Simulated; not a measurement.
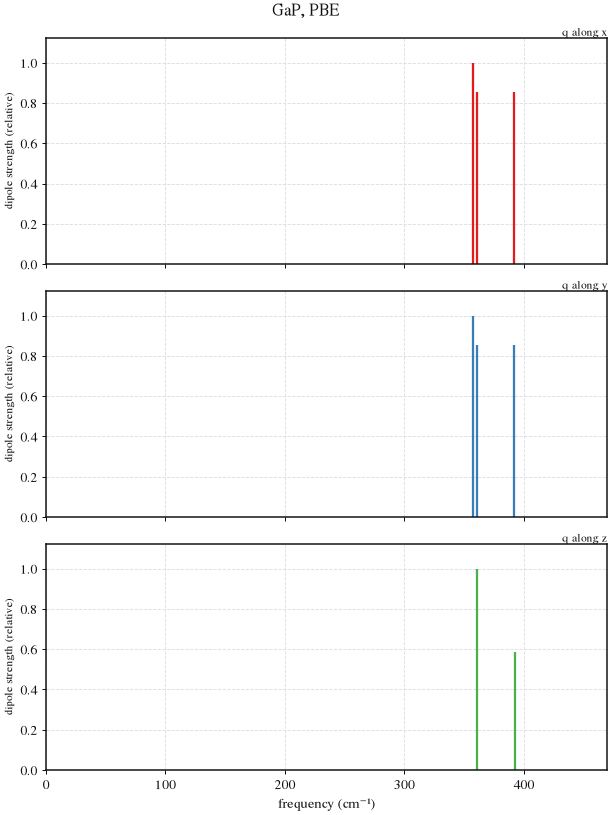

The figure shows the polar optical modes, transverse and longitudinal, for each direction of approach to the zone centre for GaP, space group P6_3mc (No. 186). Each panel is scaled to its strongest line.

Structure:
```xyz
4
Lattice="3.8344 0.0000 0.0000 -1.9172 3.3207 0.0000 0.0000 0.0000 6.3214" Properties=species:S:1:pos:R:3 pbc="T T T"
Ga    1.9172    1.1069    3.1613
Ga    0.0000    2.2138    0.0006
P     1.9172    1.1069    5.5243
P     0.0000    2.2138    2.3636
```

Method: optical phonons of an insulator on the approach to the zone centre along x, y and z with the field of polar modes, imaginary frequencies are negative; plane waves with PAW datasets. Level: PBE, no spin polarisation.

wave cutoff 420 eV; k mesh 12×12×4; occupations fixed; pressure 3 GPa.

Q: Where do the polar lines stronger than 2 % of the strongest lie for each direction?

A: Along x the polar lines lie at 357.9, 360.8, 392.0 cm⁻¹; along y the polar lines lie at 357.9, 360.8, 392.0 cm⁻¹; along z the polar lines lie at 360.8, 393.1 cm⁻¹.

Note: response not fully shown to be converged on the k mesh.

Run time: the PBE phonon run behind this needed 5.4 min of wall time on one thread of Intel Xeon Platinum 8488C (Sapphire Rapids), with a peak memory of 1.5 GiB. Launch command: `dft run input.yaml --threads 1 --pin off --max-ram 3072MiB --backend cpu --events-out ev --progress --plain --runs-dir out`. The host was shared, so the time is rough. The program was a development build.
